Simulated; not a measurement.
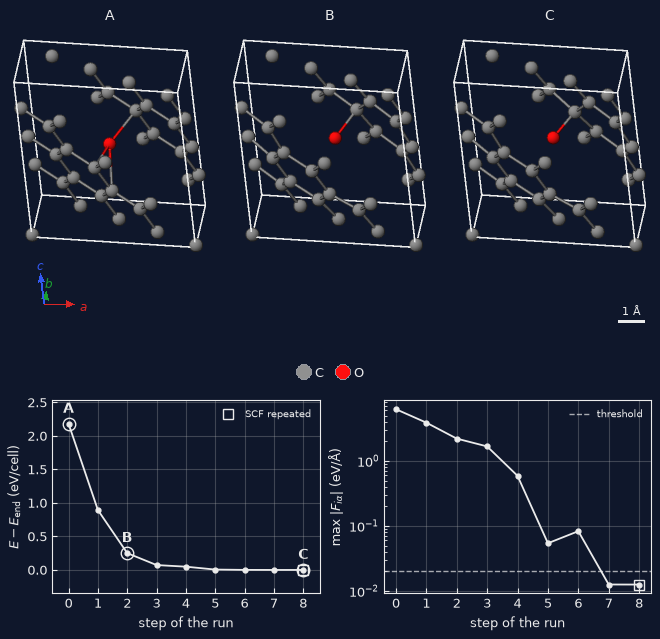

Frames of a relaxation of a defect cell of composition C32O, marked on the history of the run. Style: ball-and-stick. Shown: the cell of the calculation (origin shifted), from a free direction.

Case: O interstitial, charge +0, atoms relaxed.

Computed with DFT PBE+D3(BJ), scalar-relativistic, plane waves, PAW.

Input file:
```yaml
crystal:
  lattice:
    - [5.6709571555, 0.0, -3.4026574436]
    - [-2.867743478, -4.9298468454, -3.3594911955]
    - [-2.867743478, 4.9298468454, -3.3594911955]
  atoms:
    - { symbol: C, position: [0.4166287368, 0.0416286019, 0.5416286019] }
    - { symbol: C, position: [0.6666287368, 0.7916286019, 0.5416286019] }
    - { symbol: C, position: [0.9166287368, 0.5416286019, 0.5416286019] }
    - { symbol: C, position: [0.4166287368, 0.2916286019, 0.2916286019] }
    - { symbol: C, position: [0.1666287368, 0.2916286019, 0.5416286019] }
    - { symbol: C, position: [0.6666287368, 0.0416286019, 0.2916286019] }
    - { symbol: C, position: [0.9166287368, 0.7916286019, 0.2916286019] }
    - { symbol: C, position: [0.4166287368, 0.5416286019, 0.0416286019] }
    - { symbol: C, position: [0.1666287368, 0.5416286019, 0.2916286019] }
    - { symbol: C, position: [0.6666287368, 0.2916286019, 0.0416286019] }
    - { symbol: C, position: [0.9166287368, 0.0416286019, 0.0416286019] }
    - { symbol: C, position: [0.4166287368, 0.7916286019, 0.7916286019] }
    - { symbol: C, position: [0.1666287368, 0.7916286019, 0.0416286019] }
    - { symbol: C, position: [0.6666287368, 0.5416286019, 0.7916286019] }
    - { symbol: C, position: [0.9166287368, 0.2916286019, 0.7916286019] }
    - { symbol: C, position: [0.1666287368, 0.0416286019, 0.7916286019] }
    - { symbol: C, position: [0.5833712632, 0.9583713981, 0.4583713981] }
    - { symbol: C, position: [0.8333712632, 0.7083713981, 0.4583713981] }
    - { symbol: C, position: [0.0833712632, 0.4583713981, 0.4583713981] }
    - { symbol: C, position: [0.5833712632, 0.2083713981, 0.2083713981] }
    - { symbol: C, position: [0.3333712632, 0.2083713981, 0.4583713981] }
    - { symbol: C, position: [0.8333712632, 0.9583713981, 0.2083713981] }
    - { symbol: C, position: [0.0833712632, 0.7083713981, 0.2083713981] }
    - { symbol: C, position: [0.5833712632, 0.4583713981, 0.9583713981] }
    - { symbol: C, position: [0.3333712632, 0.4583713981, 0.2083713981] }
    - { symbol: C, position: [0.8333712632, 0.2083713981, 0.9583713981] }
    - { symbol: C, position: [0.0833712632, 0.9583713981, 0.9583713981] }
    - { symbol: C, position: [0.5833712632, 0.7083713981, 0.7083713981] }
    - { symbol: C, position: [0.3333712632, 0.7083713981, 0.9583713981] }
    - { symbol: C, position: [0.8333712632, 0.4583713981, 0.7083713981] }
    - { symbol: C, position: [0.0833712632, 0.2083713981, 0.7083713981] }
    - { symbol: C, position: [0.3333712632, 0.9583713981, 0.7083713981] }
    - { symbol: O, position: [0.9148767997, 0.7655615374, 0.7839110392] }
basis:
  ecutwfc: 420
  xc_grid: 2
kpoints:
  mp_grid: { grid: [2, 2, 2], shift: [0.5, 0.5, 0.5] }
hamiltonian:
  xc: pbe
  dispersion: d3bj
scf:
  occupations: { method: gaussian, width: 0.02 }
output:
  forces: true
  stress: false
  eigenvalues: true
  write_density: true
  write_potential: true
  elf: true
  volumetric_format: npy
relax:
  adjacent_minimum: "off"
  f_tol: 0.02
  max_steps: 60
```

Command:
```bash
dft run input.yaml --threads 4 --pin off --max-ram 10240MiB --backend cpu --events-out ev --progress --plain --runs-dir out
```

Q: What happens along the run?

A: O33 moves most: 0.35 Å roughly along [1 2 1]. By element the largest moves are O 0.35 Å, C 0.17 Å. The lattice vectors keep their values. Some distances before and after: C30–O33 2.037 → 2.521 Å, C3–O33 2.063 → 2.517 Å, C27–O33 1.812 → 1.398 Å, C11–C27 1.423 → 1.484 Å. Bond angles that change, for instance: C13–C27–O33 86.1° → 98.9°, C16–C27–O33 91.0° → 98.9°, C11–C27–O33 92.8° → 99.1°. After 7 accepted moves (8 points after the start) the energy has fallen by 2.181 eV per cell of the calculation. Largest force component: 6.3 eV/Å at the start, 0.013 eV/Å at the end. 1 step only repeated the SCF at the same geometry. The run took 23 s on 4 threads of Intel(R) Xeon(R) 6975P-C (Granite Rapids), with other jobs on the host, peak memory 0.86 GiB. From step 0 to 2: O33 moves most (0.32 Å), energy −1.930 eV per cell of the calculation. From step 2 to 8: O33 moves most (0.19 Å), energy −0.251 eV per cell of the calculation.

| step | E − E(0), meV/atom | largest force component, eV/Å | note |
| --- | --- | --- | --- |
| 0 | 0.00 | 6.2679 |  |
| 1 | -39.02 | 3.8948 |  |
| 2 | -58.49 | 2.2136 |  |
| 3 | -63.88 | 1.6780 |  |
| 4 | -64.62 | 0.5928 |  |
| 5 | -65.92 | 0.0544 |  |
| 6 | -66.07 | 0.0833 |  |
| 7 | -66.10 | 0.0126 |  |
| 8 | -66.10 | 0.0126 | same geometry, SCF repeated |

Limits of the set-up: the periodic images lie only 6.6 Å apart, so the values are limited by the cell's size.
